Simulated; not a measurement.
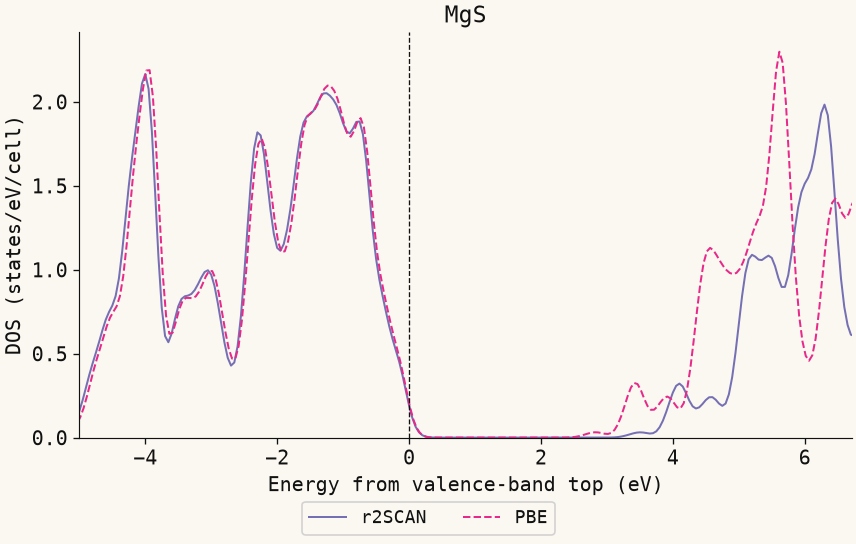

Total densities of states of MgS, space group I4/mmm (No. 139), 2 atoms in the cell, uniaxial (z) strain −2.8%, by two methods on the same cell. The curves are built from the levels of the k mesh with Gaussians 0.3 eV wide, which also blur the band edges. Each is counted from its own valence-band top.

How do the methods compare?

Answer. r2SCAN gives a gap of 3.38 eV and PBE gives a gap of 2.72 eV.

Settings. r2SCAN: DFT, r2SCAN, plane waves, PAW, no spin polarisation, 8×8×8 k mesh, 500 eV cutoff. PBE: DFT, PBE, plane waves, PAW, no spin polarisation, 8×8×8 k mesh, 420 eV cutoff.

Timing: of two timed runs behind this (inputs of 2 atoms), the shorter took 0.27 s of wall time and the longer 0.51 s, on 4 threads of AMD EPYC 9R45 (Zen 5). The hosts were shared with other jobs. The program was a development build.
